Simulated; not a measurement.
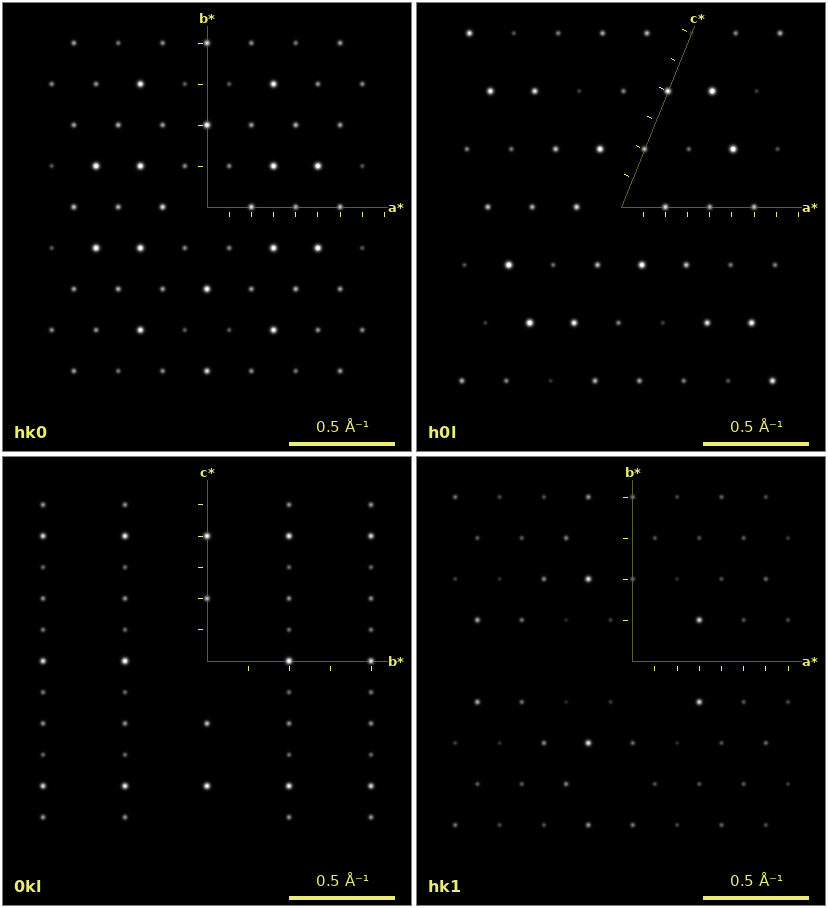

Simulated precession-type sections (X-rays; kinematic intensities, B = 0.5 Å²). The ticks mark integer indices of the conventional cell.

The compound is Ti3O5. Structure: the input geometry of an electronic-structure calculation (not necessarily at equilibrium).

Read the reciprocal cell and give the direct cell.

Answer. a* = 0.107, b* = 0.197, c* = 0.150 Å⁻¹, β* = 68.0°; the cell is monoclinic with a = 10.11 Å, b = 5.07 Å, c = 7.18 Å, β = 112.03°.

Which reflection conditions do the layers show?

Answer. Reflections are present only under these conditions. hkl: h + k = 2n; hk0: h + k = 2n; h0l: h = 2n, l = 2n; 0kl: k = 2n; h00: h = 2n; 0k0: k = 2n; 00l: l = 2n. The lattice is C-centred (C). A few very weak reflections are below the display threshold.

Which space groups fit?

Answer. The intensities have Laue symmetry 2/m (the hk0 layer shows 2mm, hk1 shows m). With these conditions the candidates are Cc (No. 9), C2/c (No. 15). Diffraction geometry alone does not choose among them; the structure has C2/c.

Cost: the calculation behind this (16 atoms in its input) took 3.5 s of wall time on 2 threads of Arm Neoverse V2, with a peak memory of 0.58 GiB. Launch command: `dft run input.yaml --threads 2 --pin off --max-ram 5120MiB --backend cpu --events-out ev --progress --plain --runs-dir out`. The host was shared, and the program was a development build.
